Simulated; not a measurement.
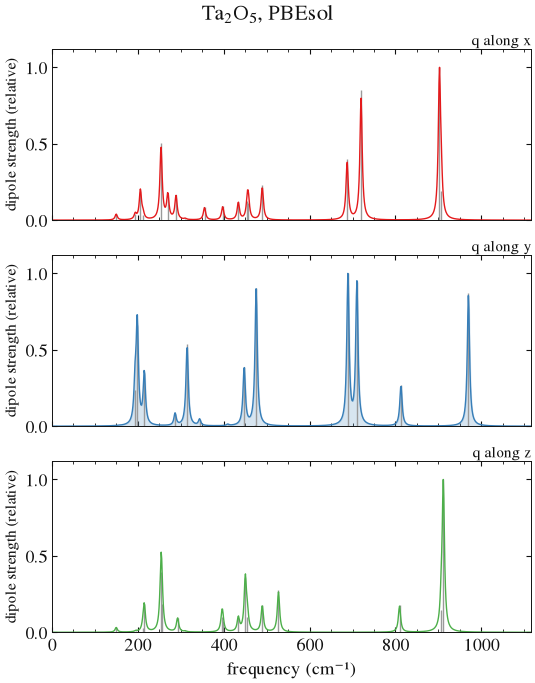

Calculation: optical phonons of an insulator on the approach to the zone centre along x, y and z with the field of polar modes, imaginary frequencies are negative; plane waves with PAW datasets. Level: PBEsol, no spin polarisation.

wave cutoff 420 eV; k mesh 6×6×4; occupations fixed; pressure 0 GPa.

The given structure:
```cif
data_structure
_symmetry_space_group_name_H-M 'P 1'
_symmetry_Int_Tables_number 1
_cell_length_a 6.8557
_cell_length_b 6.8557
_cell_length_c 5.5255
_cell_angle_alpha 102.774
_cell_angle_beta 102.774
_cell_angle_gamma 41.593
_cell_volume 167.51
loop_
_atom_site_label
_atom_site_type_symbol
_atom_site_fract_x
_atom_site_fract_y
_atom_site_fract_z
_atom_site_occupancy
Ta1 Ta 0.89518 0.38595 0.76763 1
Ta2 Ta 0.61405 0.10482 0.73237 1
Ta3 Ta 0.10482 0.61405 0.23237 1
Ta4 Ta 0.38595 0.89518 0.26763 1
O1 O 0.89696 0.10304 0.75000 1
O2 O 0.10304 0.89696 0.25000 1
O3 O 0.33649 0.44199 0.52231 1
O4 O 0.55801 0.66351 0.97769 1
O5 O 0.66351 0.55801 0.47769 1
O6 O 0.44199 0.33649 0.02231 1
O7 O 0.86564 0.72405 0.87195 1
O8 O 0.27595 0.13436 0.62805 1
O9 O 0.13436 0.27595 0.12805 1
O10 O 0.72405 0.86564 0.37195 1
```

Figure. Polar optical modes, transverse and longitudinal, for each direction of approach to the zone centre for Ta₂O₅, space group C2/c (No. 15). Lines are broadened by Lorentzians of 6.4 cm⁻¹ full width; each panel is scaled to its strongest line.

Input of the run:
```
crystal:
  lattice:
    - [6.4089579686, -2.4341532041, 0.0349730729]
    - [6.4089579686, 2.4341532041, 0.0349730729]
    - [-1.3361237434, 0.0, 5.3615667851]
  atoms:
    - { symbol: Ta, position: [0.895184265, 0.3859495355, 0.7676275019] }
    - { symbol: Ta, position: [0.6140504645, 0.104815735, 0.7323724981] }
    - { symbol: Ta, position: [0.104815735, 0.6140504645, 0.2323724981] }
    - { symbol: Ta, position: [0.3859495355, 0.895184265, 0.2676275019] }
    - { symbol: O, position: [0.8969634872, 0.1030365128, 0.75] }
    - { symbol: O, position: [0.1030365128, 0.8969634872, 0.25] }
    - { symbol: O, position: [0.3364886188, 0.4419870864, 0.5223078055] }
    - { symbol: O, position: [0.5580129136, 0.6635113812, -0.0223078055] }
    - { symbol: O, position: [0.6635113812, 0.5580129136, 0.4776921945] }
    - { symbol: O, position: [0.4419870864, 0.3364886188, 1.0223078055] }
    - { symbol: O, position: [0.8656433103, 0.7240537527, 0.8719506077] }
    - { symbol: O, position: [0.2759462473, 0.1343566897, 0.6280493923] }
    - { symbol: O, position: [0.1343566897, 0.2759462473, 0.1280493923] }
    - { symbol: O, position: [0.7240537527, 0.8656433103, 0.3719506077] }
basis:
  ecutwfc: 420
kpoints:
  mp_grid: { grid: [6, 6, 4] }
hamiltonian:
  xc: pbesol
scf:
  occupations: { method: fixed }
output:
  eigenvalues: true
phonons:
  method: dfpt
  dielectric: true
  rigid_motions: translations
```

Command:
```bash
dft run input.yaml --threads 4 --pin off --max-ram 12288MiB --backend cpu --events-out ev --progress --plain --runs-dir out
```

Cost: the PBEsol phonon run behind this needed 20 min of wall time on 4 threads of Intel Xeon at 2.5 GHz (Skylake/Cascade Lake), with a peak memory of 3.8 GiB. The host was shared, and the program was a development build.
